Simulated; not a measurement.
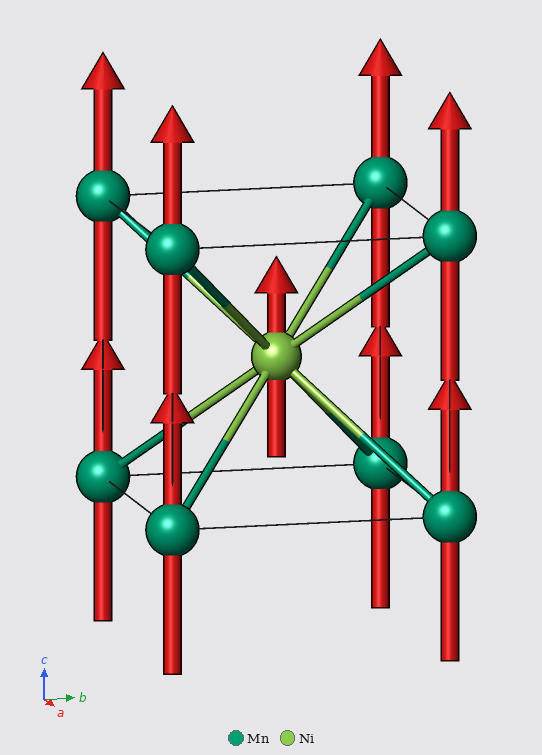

The crystal in a ball-and-stick representation, seen slightly off an axis. The simulation cell is drawn as a box. Arrows are the site magnetic moments above 0.25 μB; longer means larger, and red and blue are up and down (without spin-orbit coupling the axis itself is arbitrary).

This is the state reached for MnNi. The calculation used an electronic-structure code, DFT PBE+D3(BJ), scalar-relativistic, plane waves, PAW, with a basis cut at 420 eV, k-point mesh 14×14×14, Gaussian smearing of 0.1 eV, collinear spins.

Name the magnetic order and give the moments.

Ferromagnetic (within this cell). Site moments: 1 Mn +3.4 μB and 1 Ni +0.8 μB. The net spin moment of the whole cell is 4.3 μB.

Provenance: a structure as deposited in the Crystallography Open Database. Relaxation method: DFT PBE+D3(BJ), scalar-relativistic, plane waves, PAW.

Run time: the PBE+D3(BJ) cell relaxation behind this (2 atoms in its input) took 45 s of wall time on one thread (processor not recorded). The program was a development build.
